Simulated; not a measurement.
System: Si₇Ge, space group P-43m (No. 215).

Starting cell:
```xyz
16
Lattice="0.0000 -5.4680 0.0000 0.0000 0.0000 -5.4680 10.9359 0.0000 0.0000" Properties=species:S:1:pos:R:3 pbc="T T T"
Si    0.6902   -4.0877   -4.0877
Si    6.1582   -4.0877   -4.0877
Si   10.2459   -2.7340   -2.7340
Si    4.7779   -2.7340   -2.7340
Si    2.0439   -2.7340    0.0000
Si    7.5119   -2.7340    0.0000
Si    2.0439    0.0000   -2.7340
Si    7.5119    0.0000   -2.7340
Si    3.3976   -4.0877   -1.3803
Si    8.8656   -4.0877   -1.3803
Si    3.3976   -1.3803   -4.0877
Si    8.8656   -1.3803   -4.0877
Si    0.6902   -1.3803   -1.3803
Si    6.1582   -1.3803   -1.3803
Ge   10.2459    0.0000    0.0000
Ge    4.7779    0.0000    0.0000
```

Method: rigid slide of a crystal across a plane by tilting cell vector c, one fault a cell, unrelaxed, by plane-wave density functional theory with PAW datasets, free energies less that of the undisturbed cell; scalar-relativistic. Level: r2SCAN, no spin polarisation.

- wave cutoff: 500 eV
- k mesh: 6×6×3
- occupations: Gaussian
- smearing width: 0.05 eV
- k shift: (0, 0, 0) (mesh steps)
- start: relaxed
- height of the cut: 0 (fraction of cell vector c)
- slip vector: (1, 1) (multiples of cell vectors a and b)

The points at slip 0.5833, 0.6667, 0.75, 0.8333 and 0.9167 follow from computed ones by symmetry.

What does the calculation give for the fault energy and shear traction against slip? The slip takes the values 0.0000, 0.0833, 0.1667, 0.2500, 0.3333, 0.4167, 0.5000, 0.5833, 0.6667, 0.7500, 0.8333, 0.9167.

The highest fault energy among the points, a lower bound to the barrier to rigid slip along this vector, is 19800 mJ/m² at slip 0.25; a local minimum of 11.8 mJ/m² at slip 0.5 lies on this line, which needn't make it a metastable fault. The shear traction goes from 0 GPa at slip 0.0000 to −88 GPa at 0.9167, not monotonically, with a low of −186 GPa at 0.3333 and a high of 186 GPa at 0.6667. The spacing at cut is 1.38 Å.

```tsv
slip (fraction of the slip vector)	fault energy (mJ/m²)	shear traction (GPa)
0.0000	0.0	0
0.0833	2617.2	88
0.1667	11706.8	186
0.2500	19801.5	0
0.3333	11738.9	-186
0.4167	2635.8	-89
0.5000	11.8	0
0.5833	2635.8	89
0.6667	11738.9	186
0.7500	19801.5	0
0.8333	11706.8	-186
0.9167	2617.2	-88
```

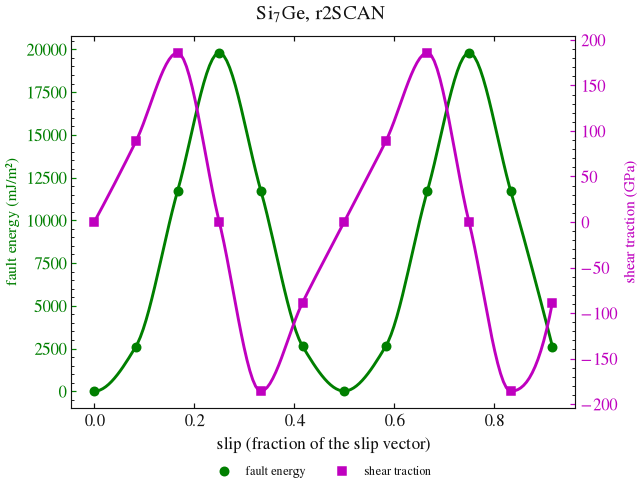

Limits of the calculation: atoms far too close at some points of the scan; odd k mesh can miss points on the zone edge.

Time and hardware: 7 of the runs behind this (r2SCAN single point; inputs of 16 atoms) took 19 to 31 s of wall time each (median 30 s), on 2 threads of Intel Xeon 6975P-C (Granite Rapids). Launch command: `dft run input.yaml --threads 2 --pin off --max-ram 5120MiB --backend cpu --events-out ev --progress --plain --runs-dir out`. The hosts were shared, so the times are rough. The program was a development build.
